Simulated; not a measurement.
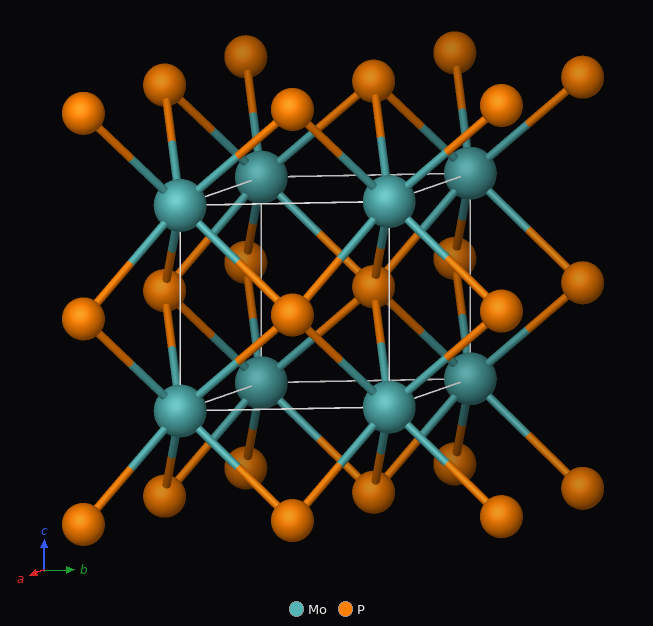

We look at a ball-and-stick model of the crystal slightly off an axis. The wireframe shows the conventional unit cell. Periodic images bonded to atoms of the box are shown as well. Cell: a = 3.241 Å, b = 3.241 Å, c = 3.195 Å, α = 90.00°, β = 90.00°, γ = 120.00°.

What does the picture show?

The material is MoP. It is primitive hexagonal, space group P-6m2 (No. 187). Type of structure: tungsten carbide (WC) type. Atoms per cell: 2 (1 Mo, 1 P). Mo bonds to six P in a trigonal prismatic arrangement at about 2.5 Å. Each P atom is coordinated by six Mo in a trigonal prismatic arrangement at about 2.5 Å. Some metal-metal contacts may not be counted. The bonds build a three-dimensional framework.

The structure was taken from a structure as deposited in the Crystallography Open Database. Earlier steps of the study may have refined or changed the cell and positions. A calculation with the program used it as input.

A run of the PBE single point behind this (2 atoms in its input) took 14 s of wall time on one thread of Intel Xeon Platinum 8259CL (Skylake/Cascade Lake), with a peak memory of 0.5 GiB. The host was shared, so the time is rough. The program was a development build.
